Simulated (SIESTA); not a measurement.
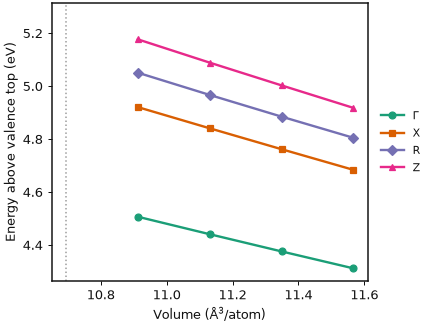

Lowest conduction level at each named k point, counted from the valence-band top at Z. One run is left out (dotted line).

System: HfO2, space group P4_2/nmc, 6 atoms in the cell. The cell is scaled at fixed shape and fractional positions. At 11.13 Å³/atom, a = 3.582 Å, c = 5.206 Å (tetragonal axes). Computed with SIESTA: PBEsol, PseudoDojo 0.4 standard (PBEsol files), no spin polarisation, no spin-orbit coupling, 6×6×4 k mesh.

| volume | Γ (eV) | X (eV) | R (eV) | Z (eV) |
| --- | --- | --- | --- | --- |
| 10.91 Å³/atom | 4.51 | 4.92 | 5.05 | 5.18 |
| 11.13 Å³/atom | 4.44 | 4.84 | 4.97 | 5.09 |
| 11.35 Å³/atom | 4.38 | 4.76 | 4.88 | 5.00 |
| 11.57 Å³/atom | 4.31 | 4.68 | 4.80 | 4.92 |

Estimate the values at 10.69 Å³/atom.

Fits through the other points against the logarithm of the volume give 4.57 eV at Γ, 5.00 eV at X, 5.14 eV at R and 5.27 eV at Z (straight lines). The run itself gives 4.57, 5.00, 5.14 and 5.27 eV, within 0.01 eV of the estimates.

What are the deformation potentials dE/d ln V?

Straight lines against ln V have slopes of −3.3 eV at Γ, −4.1 eV at X, −4.2 eV at R and −4.4 eV at Z.

The basis of atomic orbitals isn't converged, which shifts gaps and empty levels. Spin-orbit coupling is left out, which matters for Hf. LDA, GGA and most meta-GGA functionals understate gaps. The usual form of HfO2 is monoclinic.

Timing: 5 timed runs behind this (PBEsol single point; inputs of 6 atoms) took 58 to 64 s of wall time each (median 60 s), on one thread of AMD EPYC 9R45 (Zen 5). Launch command of the longest: `siesta HfO2.fdf > HfO2.out 2>&1`. The hosts were shared with other jobs, which can slow a run.
